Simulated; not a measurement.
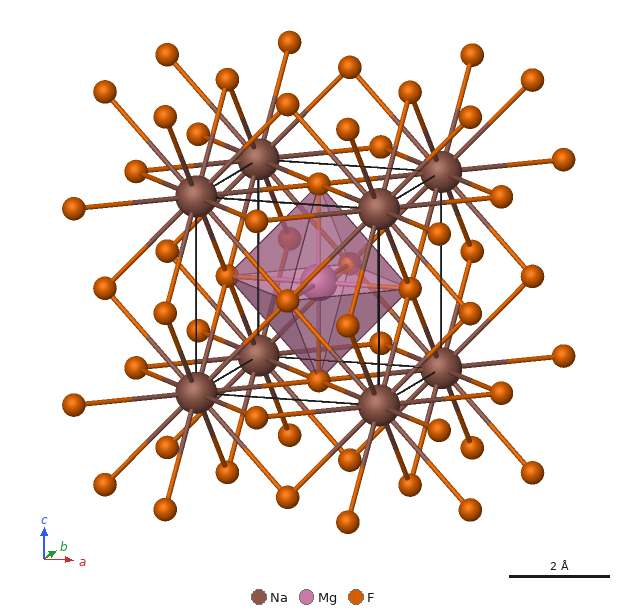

The image is a polyhedral drawing of a crystal, viewed slightly off an axis. Atoms at the boundary of the conventional unit cell (the box) are drawn once for each face, edge or corner they touch. A few atoms beyond the faces are included.

NaMgF$_{3}$, space group P4/mmm (No. 123), a = 3.887 Å, b = 3.887 Å, c = 4.040 Å, α = 90.00°, β = 90.00°, γ = 90.00°. The initial geometry was a structure listed in the Materials Project. The cell was then strained or its atoms displaced on purpose. It went into a calculation with the program.

This one geometry was computed with an electronic-structure code (DFT, plane waves, PAW) at three levels of theory: PBE, HSE06 and r2SCAN. It was relaxed with r2SCAN and then strained.

**Which level gives the highest pressure at this volume, and what does that say about its equilibrium volume?**

Highest: PBE (1.1 GPa), which points to the largest equilibrium volume. Lowest, with the smallest volume: r2SCAN (-2.6 GPa). Levels within 0.5 GPa of each other can't be told apart.

**How does the band gap change with the level of theory?**

PBE: a gap of 5.95 eV, indirect; r2SCAN: a gap of 6.84 eV, indirect; HSE06: a gap of 8.12 eV, indirect.

**Collect the results in a table.**

| level | cutoff (eV) | k-mesh of the run's cell | gap (eV) | pressure (GPa) |
| --- | --- | --- | --- | --- |
| PBE | 420 | 6×6×6 | 5.95 | 1.1 |
| HSE06 | 420 | 4×4×4 | 8.12 | -1.5 |
| r2SCAN | 500 | 6×6×6 | 6.84 | -2.6 |

Gaps are taken on the k-mesh or band path of each run.

Wall-clock times with 5 atoms in the input: PBE single point, 1.3 s; r2SCAN single point, 3.1 s; HSE06 single point, 16 s. They ran on 4 threads of Arm Neoverse V1. Launch command: `dft run input.yaml --threads 4 --pin off --max-ram 4608MiB --backend cpu --events-out ev --progress --plain --runs-dir out`. Each time covers all that its run computed. The hosts were shared, so the times are rough. The program was a development build.
